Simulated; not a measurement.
# NbC (Niobocarbide): response to strain, displacements and fields, part 3 of 3

Aim: for NbC (Niobocarbide), relax the cell, tighten the relaxation for response calculations, get the zone-centre modes and compute the elastic constants.

DFT LDA, scalar-relativistic, plane waves, PAW. The steps go on from the part before.

## (7) Elastic constants, atoms relaxed

File input.yaml:

```yaml
crystal:
  lattice:
    - [0.0, 2.2139621037, 2.2139621037]
    - [2.2139621037, 0.0, 2.2139621037]
    - [2.2139621037, 2.2139621037, 0.0]
  atoms:
    - { symbol: Nb, position: [0.0, 0.0, 0.0] }
    - { symbol: C, position: [0.5, 0.5, 0.5] }
basis:
  ecutwfc: 420
kpoints:
  mp_grid: { grid: [16, 16, 16] }
hamiltonian:
  xc: lda
scf:
  occupations: { method: fermi_dirac, width: 0.15 }
output:
  forces: true
  stress: true
  eigenvalues: true
elastic:
  mode: relaxed_ion
  amplitude: 0.005
```

Launch:

```sh
$ dft run input.yaml --threads 1 --pin off --max-ram 2560MiB --backend cpu --events-out ev --progress --plain --runs-dir out
```

Standard output:

```text
Warning: RAYON_NUM_THREADS=1 ignored (pool sized by the plan → 1); use --threads N
band count auto-derived: 14 (N_el = 17.0; filled up to band 9; 13 by the electrons, moments and atoms)
Engine: dft, x86_64-unknown-linux-gnu
Pseudopotentials: kind: paw
Pseudopotential: Nb, paw, valence charge 13, recommended cutoff 420 eV (normal), Nb.paw
Pseudopotential: C, paw, valence charge 4, recommended cutoff 420 eV (normal), C.paw
Functional definition: SPW92
  exchange = slater_x
  correlation = pw_c
Crystal: 2 atoms, lattice volume = 21.704 Å³
Basis set: ecut = 420 eV, 411 PW (Γ)
Bands: 14, of which v1, the nominal top of the filled ones, is band 9 counted from 1 (8 counted from 0)
Symmetry: 48 space group operations
Space group: Fm-3m (ITA 225), of the structure as read, at distance tolerance 2.8e-5 Å
k-points: 145 of 4096
Non-local potential: Nb, projectors of the file, l = 0: 3, l = 1: 2, l = 2: 2, l = 3: 1
Non-local potential: C, projectors of the file, l = 0: 2, l = 1: 2, l = 2: 1
PAW form: soft (Blöchl's): semilocal exchange-correlation on the pseudo side does not see the compensation charge
PAW frozen core: Nb, regenerated for the run's functional, and the local potential with it (the file was generated under x = pbe(κ = 0.804, μ = 0.2195149727645171), c = pbe(β = 0.06672455060314922))
PAW frozen core: C, regenerated for the run's functional, and the local potential with it (the file was generated under x = pbe(κ = 0.804, μ = 0.2195149727645171), c = pbe(β = 0.06672455060314922))
PAW one-centre angular grid: Nb, 590 points (default); XC on 64 Gauss nodes
PAW one-centre angular grid: C, 110 points (default); XC on 64 Gauss nodes
Initial density: superposition of atomic densities (neutral atoms: chi_scale 0, normalization atom), corrected by the library's trained network
Initial wavefunctions: pseudopotential atomic-orbital guess
Functional: x = slater, c = lda
SCF iter   1: F=—  HF=-4686.866490 eV  |F-HF|=—  |Δ(HF+E_count)|=         —  Δρ=5.95e-3  dr2=2.16e-3  ethr=1.77e-3  ⟨swp⟩=5.1  Hψ=10455  notcnv=0
preconditioner: auto → none  [metal: Δε(μ)=0.086 eV  Ē_g=10.739 eV  σ=0.150 eV  W_gap=0.14  n_scr=8 (ndim 8)  ℏωp=23.9 eV  f_vac=0.000  D(μ)=0.71/eV (n_scr^D=0)  sad-step TF]
SCF iter   2: F=—  HF=-4686.866090 eV  |F-HF|=—  |Δ(HF+E_count)|=   4.00e-4  Δρ=3.42e-3  dr2=8.82e-4  ethr=1.27e-5  ⟨swp⟩=1.3  Hψ=3346  notcnv=0
SCF iter   3: F=—  HF=-4686.865931 eV  |F-HF|=—  |Δ(HF+E_count)|=   1.60e-4  Δρ=3.97e-4  dr2=2.41e-5  ethr=5.19e-6  ⟨swp⟩=2.0  Hψ=3133  notcnv=0
SCF iter   4: F=—  HF=-4686.865926 eV  |F-HF|=—  |Δ(HF+E_count)|=   4.03e-6  Δρ=1.72e-4  dr2=4.56e-6  ethr=1.42e-7  ⟨swp⟩=2.0  Hψ=3263  notcnv=0
SCF iter   5: F=—  HF=-4686.865925 eV  |F-HF|=—  |Δ(HF+E_count)|=   1.71e-6  Δρ=3.01e-5  dr2=1.07e-7  ethr=2.68e-8  ⟨swp⟩=2.1  Hψ=3198  notcnv=0
SCF iter   6: F=—  HF=-4686.865925 eV  |F-HF|=—  |Δ(HF+E_count)|=   6.32e-7  Δρ=2.10e-6  dr2=4.66e-10  ethr=6.28e-10  ⟨swp⟩=2.0  Hψ=3274  notcnv=0
SCF iter   7: F=—  HF=-4686.865925 eV  |F-HF|=—  |Δ(HF+E_count)|=  6.00e-11  Δρ=2.33e-7  dr2=6.29e-12  ethr=2.74e-12  ⟨swp⟩=2.0  Hψ=3357  notcnv=0
SCF iter   8: F=-4686.865925 eV  HF=-4686.865925 eV  |F-HF|=9.09e-13  |Δ(HF+E_count)|=  9.09e-13  Δρ=8.87e-9  dr2=5.02e-15  ethr=1.00e-12  ⟨swp⟩=3.0  Hψ=8212  notcnv=0
SCF 1 converged in 8 iterations: F = -4686.865925 eV  dr2 = 5.02e-15
Crystal: 2 atoms, lattice volume = 21.487 Å³
Symmetry: 16 space group operations
k-points: 349 of 4096
Initial density: handed on by an earlier stage of this run
Initial wavefunctions: those handed on with the density
iter 1 solved again at ethr=1.47e-5 eV; its pass at ethr=3.10e-3 eV (dr2=2.50e-3 eV) is discarded
SCF iter   1: F=—  HF=-4686.861407 eV  |F-HF|=—  |Δ(HF+E_count)|=         —  Δρ=3.34e-3  dr2=2.48e-3  ethr=1.47e-5  ⟨swp⟩=1.3  Hψ=30211  notcnv=0
preconditioner: auto → none  [metal: Δε(μ)=0.026 eV  Ē_g=10.847 eV  σ=0.150 eV  W_gap=0.04  n_scr=8 (ndim 8)  ℏωp=24.0 eV  f_vac=0.000  D(μ)=0.70/eV (n_scr^D=0)]
SCF iter   2: F=—  HF=-4686.860824 eV  |F-HF|=—  |Δ(HF+E_count)|=   5.83e-4  Δρ=1.31e-3  dr2=4.10e-4  ethr=1.46e-5  ⟨swp⟩=1.1  Hψ=4966  notcnv=0
SCF iter   3: F=—  HF=-4686.860717 eV  |F-HF|=—  |Δ(HF+E_count)|=   1.07e-4  Δρ=1.97e-4  dr2=7.99e-6  ethr=2.41e-6  ⟨swp⟩=1.2  Hψ=5025  notcnv=0
SCF iter   4: F=—  HF=-4686.860715 eV  |F-HF|=—  |Δ(HF+E_count)|=   1.84e-6  Δρ=3.23e-5  dr2=2.12e-7  ethr=4.70e-8  ⟨swp⟩=1.2  Hψ=5094  notcnv=0
SCF iter   5: F=—  HF=-4686.860715 eV  |F-HF|=—  |Δ(HF+E_count)|=   2.78e-8  Δρ=6.38e-6  dr2=3.42e-9  ethr=1.25e-9  ⟨swp⟩=2.6  Hψ=7579  notcnv=0
SCF iter   6: F=—  HF=-4686.860715 eV  |F-HF|=—  |Δ(HF+E_count)|=  1.26e-10  Δρ=7.16e-7  dr2=7.42e-11  ethr=2.01e-11  ⟨swp⟩=2.5  Hψ=6772  notcnv=0
SCF iter   7: F=—  HF=-4686.860715 eV  |F-HF|=—  |Δ(HF+E_count)|=  1.00e-11  Δρ=7.08e-8  dr2=6.38e-13  ethr=4.36e-13 (applied; sched 1.00e-12)  ⟨swp⟩=2.1  Hψ=6259  notcnv=0
SCF iter   8: F=-4686.860715 eV  HF=-4686.860715 eV  |F-HF|=1.82e-12  |Δ(HF+E_count)|=  9.09e-13  Δρ=9.58e-9  dr2=1.78e-14  ethr=1.00e-12  ⟨swp⟩=4.0  Hψ=14222  notcnv=0
SCF 2 converged in 8 iterations: F = -4686.860715 eV  dr2 = 1.78e-14
Crystal: 2 atoms, lattice volume = 21.921 Å³
iter 1 solved again at ethr=1.15e-8 eV; its pass at ethr=3.10e-3 eV (dr2=1.95e-6 eV) is discarded
SCF iter   1: F=—  HF=-4686.861087 eV  |F-HF|=—  |Δ(HF+E_count)|=         —  Δρ=1.14e-4  dr2=2.31e-6  ethr=1.15e-8  ⟨swp⟩=2.2  Hψ=29154  notcnv=0
preconditioner: auto → none  [metal: Δε(μ)=0.046 eV  Ē_g=10.652 eV  σ=0.150 eV  W_gap=0.08  n_scr=8 (ndim 8)  ℏωp=23.8 eV  f_vac=0.000  D(μ)=0.72/eV (n_scr^D=0)]
SCF iter   2: F=—  HF=-4686.861086 eV  |F-HF|=—  |Δ(HF+E_count)|=   5.07e-7  Δρ=4.36e-5  dr2=3.11e-7  ethr=1.15e-8  ⟨swp⟩=2.5  Hψ=6967  notcnv=0
SCF iter   3: F=—  HF=-4686.861086 eV  |F-HF|=—  |Δ(HF+E_count)|=   2.59e-8  Δρ=7.73e-6  dr2=6.67e-9  ethr=1.83e-9  ⟨swp⟩=2.0  Hψ=5971  notcnv=0
SCF iter   4: F=—  HF=-4686.861086 eV  |F-HF|=—  |Δ(HF+E_count)|=   1.76e-9  Δρ=1.10e-6  dr2=1.15e-10  ethr=3.92e-11  ⟨swp⟩=1.5  Hψ=5472  notcnv=0
SCF iter   5: F=—  HF=-4686.861086 eV  |F-HF|=—  |Δ(HF+E_count)|=  3.64e-11  Δρ=8.41e-8  dr2=5.65e-13  ethr=6.79e-13 (applied; sched 1.00e-12)  ⟨swp⟩=2.1  Hψ=6350  notcnv=0
SCF iter   6: F=-4686.861086 eV  HF=-4686.861086 eV  |F-HF|=0.00e0  |Δ(HF+E_count)|=    0.00e0  Δρ=1.60e-8  dr2=1.53e-14  ethr=1.00e-12  ⟨swp⟩=4.0  Hψ=14270  notcnv=0
SCF 3 converged in 6 iterations: F = -4686.861086 eV  dr2 = 1.53e-14
Crystal: 2 atoms, lattice volume = 21.813 Å³
SCF iter   1: F=—  HF=-4686.864703 eV  |F-HF|=—  |Δ(HF+E_count)|=         —  Δρ=2.58e-5  dr2=3.08e-9  ethr=1.00e-12  ⟨swp⟩=9.1  Hψ=36836  notcnv=0
preconditioner: auto → none  [metal: Δε(μ)=0.032 eV  Ē_g=10.699 eV  σ=0.150 eV  W_gap=0.05  n_scr=8 (ndim 8)  ℏωp=23.9 eV  f_vac=0.000  D(μ)=0.71/eV (n_scr^D=0)]
SCF iter   2: F=—  HF=-4686.864703 eV  |F-HF|=—  |Δ(HF+E_count)|=   4.22e-8  Δρ=1.29e-5  dr2=7.60e-10  ethr=1.00e-12  ⟨swp⟩=1.1  Hψ=7701  notcnv=0
SCF iter   3: F=—  HF=-4686.864703 eV  |F-HF|=—  |Δ(HF+E_count)|=   1.41e-8  Δρ=8.36e-8  dr2=4.81e-13  ethr=1.00e-12  ⟨swp⟩=1.0  Hψ=4886  notcnv=0
SCF iter   4: F=-4686.864703 eV  HF=-4686.864703 eV  |F-HF|=0.00e0  |Δ(HF+E_count)|=  9.09e-13  Δρ=6.10e-9  dr2=4.53e-15  ethr=1.00e-12  ⟨swp⟩=4.0  Hψ=15408  notcnv=0
SCF 4 converged in 4 iterations: F = -4686.864703 eV  dr2 = 4.53e-15
Crystal: 2 atoms, lattice volume = 21.596 Å³
SCF iter   1: F=—  HF=-4686.864658 eV  |F-HF|=—  |Δ(HF+E_count)|=         —  Δρ=4.78e-6  dr2=1.76e-10  ethr=1.00e-12  ⟨swp⟩=9.0  Hψ=37334  notcnv=0
preconditioner: auto → none  [metal: Δε(μ)=0.022 eV  Ē_g=10.793 eV  σ=0.150 eV  W_gap=0.04  n_scr=8 (ndim 8)  ℏωp=24.0 eV  f_vac=0.000  D(μ)=0.71/eV (n_scr^D=0)]
SCF iter   2: F=—  HF=-4686.864658 eV  |F-HF|=—  |Δ(HF+E_count)|=   1.48e-9  Δρ=2.38e-6  dr2=3.96e-11  ethr=1.00e-12  ⟨swp⟩=1.0  Hψ=7682  notcnv=0
SCF iter   3: F=-4686.864658 eV  HF=-4686.864658 eV  |F-HF|=1.82e-12  |Δ(HF+E_count)|=  4.94e-10  Δρ=7.36e-8  dr2=6.35e-14  ethr=1.00e-12  ⟨swp⟩=4.0  Hψ=18837  notcnv=0
SCF 5 converged in 3 iterations: F = -4686.864658 eV  dr2 = 6.35e-14
Crystal: 2 atoms, lattice volume = 21.703 Å³
Symmetry: 8 space group operations
k-points: 621 of 4096
iter 1 solved again at ethr=2.56e-7 eV; its pass at ethr=3.10e-3 eV (dr2=4.35e-5 eV) is discarded
SCF iter   1: F=—  HF=-4686.864723 eV  |F-HF|=—  |Δ(HF+E_count)|=         —  Δρ=4.99e-4  dr2=2.32e-5  ethr=2.56e-7  ⟨swp⟩=3.4  Hψ=58257  notcnv=0
preconditioner: auto → none  [metal: Δε(μ)=0.019 eV  Ē_g=10.746 eV  σ=0.150 eV  W_gap=0.03  n_scr=8 (ndim 8)  ℏωp=23.9 eV  f_vac=0.000  D(μ)=0.71/eV (n_scr^D=0)]
SCF iter   2: F=—  HF=-4686.864718 eV  |F-HF|=—  |Δ(HF+E_count)|=   5.44e-6  Δρ=2.21e-4  dr2=3.81e-6  ethr=1.36e-7  ⟨swp⟩=1.0  Hψ=8761  notcnv=0
SCF iter   3: F=—  HF=-4686.864717 eV  |F-HF|=—  |Δ(HF+E_count)|=   7.54e-7  Δρ=2.56e-5  dr2=3.69e-8  ethr=2.24e-8  ⟨swp⟩=1.0  Hψ=8694  notcnv=0
SCF iter   4: F=—  HF=-4686.864717 eV  |F-HF|=—  |Δ(HF+E_count)|=   1.81e-7  Δρ=2.85e-6  dr2=3.91e-10  ethr=2.17e-10  ⟨swp⟩=2.0  Hψ=12091  notcnv=0
SCF iter   5: F=—  HF=-4686.864717 eV  |F-HF|=—  |Δ(HF+E_count)|=  5.91e-11  Δρ=1.71e-7  dr2=4.06e-12  ethr=2.30e-12  ⟨swp⟩=2.5  Hψ=11966  notcnv=0
SCF iter   6: F=-4686.864717 eV  HF=-4686.864717 eV  |F-HF|=9.09e-13  |Δ(HF+E_count)|=  9.09e-13  Δρ=2.01e-8  dr2=6.46e-14  ethr=1.00e-12  ⟨swp⟩=4.9  Hψ=29037  notcnv=0
SCF 6 converged in 6 iterations: F = -4686.864717 eV  dr2 = 6.46e-14
iter 1 solved again at ethr=1.14e-9 eV; its pass at ethr=3.10e-3 eV (dr2=1.94e-7 eV) is discarded
SCF iter   1: F=—  HF=-4686.864717 eV  |F-HF|=—  |Δ(HF+E_count)|=         —  Δρ=4.03e-5  dr2=1.54e-7  ethr=1.14e-9  ⟨swp⟩=2.6  Hψ=52500  notcnv=0
preconditioner: auto → none  [metal: Δε(μ)=0.020 eV  Ē_g=10.746 eV  σ=0.150 eV  W_gap=0.03  n_scr=8 (ndim 8)  ℏωp=23.9 eV  f_vac=0.000  D(μ)=0.71/eV (n_scr^D=0)]
SCF iter   2: F=—  HF=-4686.864717 eV  |F-HF|=—  |Δ(HF+E_count)|=   3.45e-8  Δρ=1.96e-5  dr2=3.21e-8  ethr=9.05e-10  ⟨swp⟩=1.0  Hψ=8694  notcnv=0
SCF iter   3: F=—  HF=-4686.864717 eV  |F-HF|=—  |Δ(HF+E_count)|=   1.29e-8  Δρ=1.41e-6  dr2=3.44e-10  ethr=1.89e-10  ⟨swp⟩=1.0  Hψ=8699  notcnv=0
SCF iter   4: F=—  HF=-4686.864717 eV  |F-HF|=—  |Δ(HF+E_count)|=  8.19e-11  Δρ=3.05e-7  dr2=1.57e-11  ethr=2.03e-12  ⟨swp⟩=2.0  Hψ=11347  notcnv=0
SCF iter   5: F=—  HF=-4686.864717 eV  |F-HF|=—  |Δ(HF+E_count)|=  9.09e-13  Δρ=7.87e-8  dr2=5.02e-13  ethr=9.25e-14 (applied; sched 1.00e-12)  ⟨swp⟩=2.1  Hψ=11247  notcnv=0
SCF iter   6: F=-4686.864717 eV  HF=-4686.864717 eV  |F-HF|=9.09e-13  |Δ(HF+E_count)|=    0.00e0  Δρ=1.42e-8  dr2=4.11e-14  ethr=1.00e-12  ⟨swp⟩=4.0  Hψ=24857  notcnv=0
SCF 7 converged in 6 iterations: F = -4686.864717 eV  dr2 = 4.11e-14
SCF iter   1: F=—  HF=-4686.865633 eV  |F-HF|=—  |Δ(HF+E_count)|=         —  Δρ=1.82e-5  dr2=1.52e-9  ethr=1.00e-12  ⟨swp⟩=9.1  Hψ=63584  notcnv=0
preconditioner: auto → none  [metal: Δε(μ)=0.056 eV  Ē_g=10.747 eV  σ=0.150 eV  W_gap=0.09  n_scr=8 (ndim 8)  ℏωp=23.9 eV  f_vac=0.000  D(μ)=0.71/eV (n_scr^D=0)]
SCF iter   2: F=—  HF=-4686.865633 eV  |F-HF|=—  |Δ(HF+E_count)|=   2.21e-8  Δρ=9.10e-6  dr2=3.78e-10  ethr=1.00e-12  ⟨swp⟩=1.0  Hψ=13669  notcnv=0
SCF iter   3: F=—  HF=-4686.865633 eV  |F-HF|=—  |Δ(HF+E_count)|=   7.38e-9  Δρ=3.29e-8  dr2=1.07e-13  ethr=1.00e-12  ⟨swp⟩=1.0  Hψ=8694  notcnv=0
SCF iter   4: F=-4686.865633 eV  HF=-4686.865633 eV  |F-HF|=9.09e-13  |Δ(HF+E_count)|=  9.09e-13  Δρ=4.52e-9  dr2=2.23e-15  ethr=1.00e-12  ⟨swp⟩=4.0  Hψ=24552  notcnv=0
SCF 8 converged in 4 iterations: F = -4686.865633 eV  dr2 = 2.23e-15
SCF iter   1: F=—  HF=-4686.865633 eV  |F-HF|=—  |Δ(HF+E_count)|=         —  Δρ=1.82e-5  dr2=1.52e-9  ethr=1.00e-12  ⟨swp⟩=9.4  Hψ=65511  notcnv=0
SCF iter   2: F=—  HF=-4686.865633 eV  |F-HF|=—  |Δ(HF+E_count)|=   2.21e-8  Δρ=9.10e-6  dr2=3.78e-10  ethr=1.00e-12  ⟨swp⟩=1.0  Hψ=13672  notcnv=0
SCF iter   3: F=—  HF=-4686.865633 eV  |F-HF|=—  |Δ(HF+E_count)|=   7.38e-9  Δρ=3.38e-8  dr2=1.16e-13  ethr=1.00e-12  ⟨swp⟩=1.0  Hψ=8694  notcnv=0
SCF iter   4: F=-4686.865633 eV  HF=-4686.865633 eV  |F-HF|=0.00e0  |Δ(HF+E_count)|=  9.09e-13  Δρ=4.46e-9  dr2=2.19e-15  ethr=1.00e-12  ⟨swp⟩=4.0  Hψ=24623  notcnv=0
SCF 9 converged in 4 iterations: F = -4686.865633 eV  dr2 = 2.19e-15
SCF converged after 8 iterations
Free energy (F): -4686.865925 eV
Harris-Foulkes:  -4686.865925 eV  (|F-HF|=9.09e-13)
Internal energy: -4686.813285 eV  (E = F + TS)
E sigma→0 (E₀):  -4686.839605 eV
Entropy (-TS):   -0.052641 eV (-26.320 meV/atom)
Fermi energy:    19.101144 eV
--- Per-component energies (eV) ---
  E_band       = -26.766342
  E_kinetic    = 487.233602
  E_local      = -689.359454  (includes V_loc(G=0)·N_el)
  E_nonlocal   = 149.627282
  E_hartree    = 208.793407
  E_xc         = -224.422530
  E_vxc        = -274.929195  (∫ρ·V_xc dr)
  E_paw        = -3055.719688  (= ΣΔE_a)
  E_vpaw       = -116.925414  (= ΣTr[D̂ρ^β])
  E_aug_tail   = 0.000023  (compensation charges beyond the density's cutoff)
  E_ewald      = -1563.454454
  E_core_change = 0.488527  (= ΣΔE_core)
  E_smearing   = -0.052641  (= −TS)
  E_closure    = 0.000000  (closes the sum)
  Σ components = -4686.865925   (vs F -4686.865925, Δ=0.00e0)
--- Forces (eV/Å), atoms counted from 1 ---
  atom   1  Nb    -0.00000000    -0.00000000     0.00000000
  atom   2  C      0.00000000    -0.00000000    -0.00000000
  max |Σ_I F_I| component: 7.76e-30 eV/Å
--- Stress (GPa, compression-positive) ---
        0.001255      -0.000000      -0.000000
       -0.000000       0.001255      -0.000000
        0.000000      -0.000000       0.001255
  P = ⅓ Tr σ = 0.0013 GPa (0.013 kbar)
--- Band table (eV; the first three rows and the last of 145) ---
  k-point 0: bands = ["-36.4155", "-12.1709", "-12.1709", "-12.1709", "5.6611", "17.7235", "17.7235", "17.7235", "18.8606", "18.8606", "18.8606", "19.4822", "19.4822", "27.1509"]
  k-point 1: bands = ["-36.4109", "-12.2094", "-12.1744", "-12.1744", "5.7658", "17.2564", "17.5585", "17.5585", "18.2685", "18.2685", "19.1374", "20.4430", "20.4430", "27.3270"]
  k-point 2: bands = ["-36.3976", "-12.3177", "-12.1844", "-12.1844", "6.0699", "16.3641", "16.7598", "16.7598", "18.3414", "18.3414", "19.5320", "21.7681", "21.7681", "27.7810"]
  k-point 144: bands = ["-36.2505", "-12.7488", "-12.7488", "-12.5105", "7.8637", "14.3545", "14.6708", "14.6708", "20.6848", "20.6848", "22.4980", "24.5119", "24.8530", "32.3635"]
--- Elastic constants: 2 strain directions × 4 members + reference (group order 48) ---
  dense FFT box of the reference and of every strained cell: 24×24×24
  strains applied: 11, 23; error gains: componentwise 1.00 (the most a stress slope's error grows in a printed constant), spectral 1.73 (1 for all six strains in a standard setting)
  C = ∂σ_k/∂η_j (tension-positive GPa; Voigt order 11 22 33 23 13 12):
       743.075    126.822    126.822     -0.000      0.000     -0.000
       126.822    743.075    126.822     -0.000     -0.000     -0.000
       126.822    126.822    743.075     -0.000     -0.000     -0.000
         0.000     -0.000     -0.000    181.256     -0.000     -0.000
         0.000      0.000     -0.000      0.000    181.256      0.000
        -0.000      0.000     -0.000     -0.000     -0.000    181.256
  reference stress σ⁰ (GPa):     -0.001     -0.001     -0.001      0.000      0.000      0.000
  C* (energy form; C + prestress term) asymmetry max|C*_kj − C*_jk| = 4.263e-14 GPa — a small one proves nothing (zero by symmetry where the batch's group is 432, −43m or m−3m); a large one is finite-difference/SCF noise where every solve meets its electron count
  moduli (Voigt/Reuss/Hill, GPa): K = 332.24/332.24/332.24   G = 232.00/217.00/224.50   E = 549.69   ν = 0.224
  mechanically stable: yes (min eigenvalue of sym C = 181.26 GPa)
  strain η (Voigt 11):  stress-route row diagonal C_11 = 743.07 GPa, energy-path curvature d²(F+E_count+ΔE)/dδ²/Ω₀ = 743.08 GPa
    cells at ±δ against ±2δ: C11 743.31 and 744.00 GPa, apart by 0.09 % of the column's largest entry
         δ    σ_11 (GPa)             F (eV)   n_scf  n_hpsi   n_pw
    -1.000e-2      -7.8468       -4686.8607154       8   84696    444   relax 0 steps, max|allowed force component| 9.86e-32 eV/Å
    -5.000e-3      -3.8194       -4686.8646581       3   68429    444   relax 0 steps, max|allowed force component| 1.80e-29 eV/Å
     5.000e-3       3.6137       -4686.8647032       4   69419    444   relax 0 steps, max|allowed force component| 1.10e-29 eV/Å
     1.000e-2       7.0333       -4686.8610861       6   72780    444   relax 0 steps, max|allowed force component| 1.97e-31 eV/Å
  strain η (Voigt 23):  stress-route row diagonal C_44 = 181.26 GPa, energy-path curvature d²(F+E_count+ΔE)/dδ²/Ω₀ = 181.31 GPa
    cells at ±δ against ±2δ: C44 181.25 and 181.22 GPa, apart by 0.01 % of the column's largest entry
         δ    σ_23 (GPa)             F (eV)   n_scf  n_hpsi   n_pw
    -1.000e-2      -1.8122       -4686.8647170       6  136960    444   relax 0 steps, max|allowed force component| 7.89e-31 eV/Å
    -5.000e-3      -0.9062       -4686.8656334       4  120648    444   relax 0 steps, max|allowed force component| 6.90e-30 eV/Å
     5.000e-3       0.9062       -4686.8656334       4  118681    444   relax 0 steps, max|allowed force component| 2.37e-30 eV/Å
     1.000e-2       1.8122       -4686.8647170       6  125466    444   relax 0 steps, max|allowed force component| 9.66e-30 eV/Å
```

It took 26 s on 1 thread of an x86-64 CPU, shared host; peak memory 0.55 GiB.

Derived from the tensor and the density, 8.027 g/cm³, with v_l = √((B+4G/3)/ρ), v_t = √(G/ρ), v_m = [(2/v_t³+1/v_l³)/3]^(−1/3) and Θ = (ħ/k_B)·v_m·(6π²n/V)^(1/3):

| quantity | value |
| --- | --- |
| bulk modulus B | 332.2 GPa |
| shear modulus G | 224.5 GPa |
| B/G | 1.48 |
| universal anisotropy index | 0.35 |
| sound speeds v_l, v_t | 8870, 5288 m/s |
| Debye temperature Θ | 787 K |

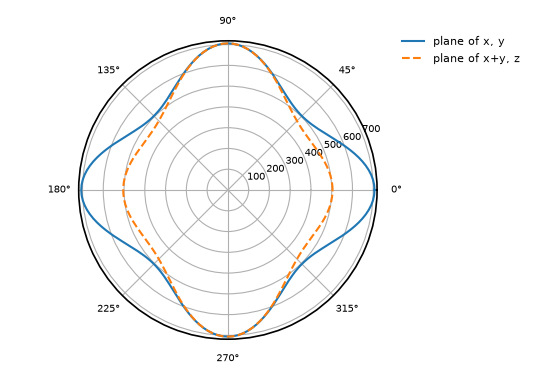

Young's modulus (GPa, as the radius) by direction in planes through the Cartesian axes; the angle runs from the first direction named to the second, and planes that repeat another are left out.

## (8) Outcome

This closing draws on all 3 parts. Changes of volume or cell count from the first structure of part 1.

| quantity | value |
| --- | --- |
| relaxed cell (conventional) | a = 4.428 Å, b = 4.428 Å, c = 4.428 Å, α = 90.00°, β = 90.00°, γ = 90.00° |
| space group (0.01 Å) | Fm-3m (No. 225) |
| volume | 10.85 Å³/atom |
| formation energy (elements from runs with the same settings, not shown) | -0.63 eV/atom |
| optical modes at Γ | 549 cm⁻¹ |
| C11, C12, C44 (relaxed-ion) | 743, 127, 181 GPa |
| B, G, E (Hill) (relaxed-ion) | 332, 224, 550 GPa |
| Poisson ratio (relaxed-ion) | 0.22 |
| Debye temperature | 787 K |

The cell shrank by 2.7 % in volume on relaxing. LDA usually gives cells that are too small. All optical modes at Γ are real, so no distortion that keeps the cell lowers the energy to second order; that says nothing of other wave vectors. It is stable against strain: the least eigenvalue of C is 181 GPa. B/G = 1.48 lies under 1.75, which by Pugh's rule of thumb suggests brittle behaviour; Young's modulus ranges from about 460 to 706 GPa with direction. In a metal such response values depend on mesh and smearing, which were not converged here.
